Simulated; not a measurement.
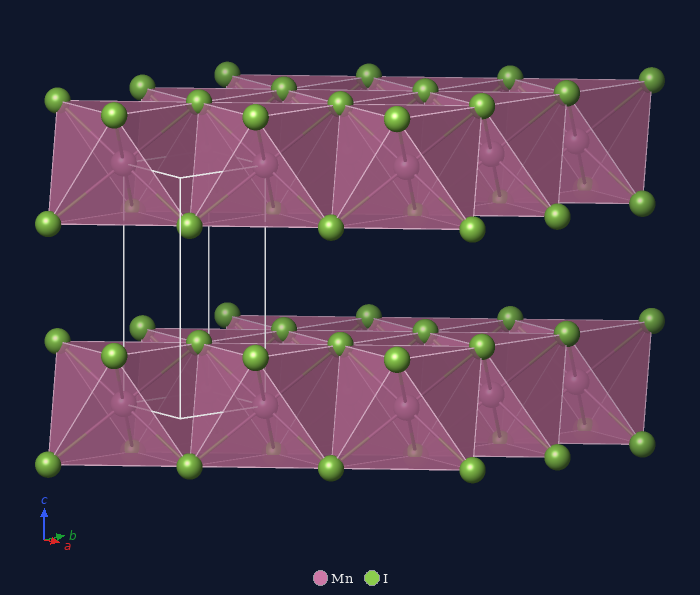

Polyhedra are drawn about Mn (bonds: I–Mn below 3.2 Å); other atoms are plain spheres.

MnI2 (space group P-3m1, No. 164): coordinates from a relaxation with the program, DFT PBEsol, scalar-relativistic, plane waves, PAW.

Sharing among the drawn polyhedra:

| site | polyhedron | corner-sharing neighbours | edge-sharing | face-sharing | bond (Å) |
| --- | --- | --- | --- | --- | --- |
| Mn | MnI6 octahedron | 0 | 6 | 0 | 2.86 |

They form layers of edge-sharing octahedra parallel to (001).

Cost: a run of the PBEsol cell relaxation behind this (3 atoms in its input) took 1.9 min (wall time) on one thread (processor not recorded). The program was a development build.
